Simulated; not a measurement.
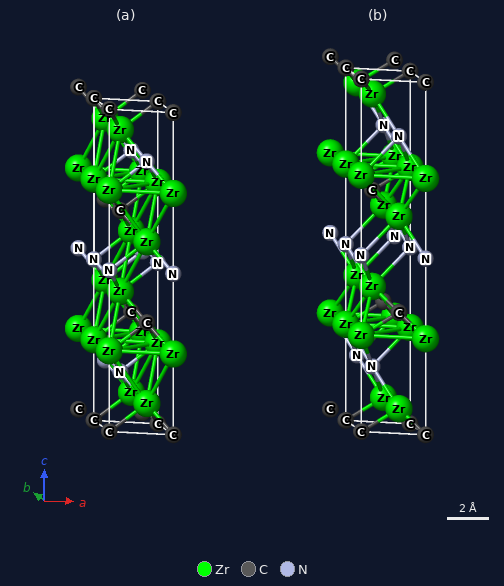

Left: a symmetric starting cell of Zr2CN. Right: the same structure after one change, at the same scale. Style: ball-and-stick. Shown: the conventional cell (3 times the calculation's cell), repeated 1 × 2 × 1 with one cell outlined, slightly off an axis. Lengths and directions refer to the drawn axes.

These are results of DFT PBE, scalar-relativistic, plane waves, PAW, not measurements. (plane-wave cutoff 420 eV; k-point mesh 15 × 15 × 15; occupations gaussian; smearing width 0.1 eV; no spin polarisation)

Which change leads from the left to the right?

The cell is strained by +9.4 % along c and +0.4 % across it (volume +10.3 %) and the Zr atoms are displaced by 0.39 Å relative to the cell. No relaxation follows. The starting cell wasn't computed here and needn't be at equilibrium, so pressure and forces aren't due to the change alone.

What does the change do?

The pressure is 9.5 GPa (not all of it need come from the change, since the unchanged cell can be under pressure at this level too). The principal stresses (compression positive) are 1.6 GPa along c and 13.4 GPa across it. The largest forces, 9.5 eV/Å, act on 2 Zr atoms of the calculation's cell. The forces point straight back along the displacements (cosine −1.00). Some distances before and after: Zr–Zr 3.315 → 4.203 Å, Zr–Zr 3.266 → 2.861 Å, N–Zr 2.335 → 2.673 Å, C–Zr 2.318 → 2.185 Å. The space group stays R-3m (No. 166).

Timing: the PBE single point behind this (4 atoms in its input) took 12 s on one thread (processor not recorded). Launch command: `dft run input.yaml --threads 1 --pin off --max-ram 1331MiB --backend cpu --events-out ev --progress --plain --runs-dir out`. The program was a development build.
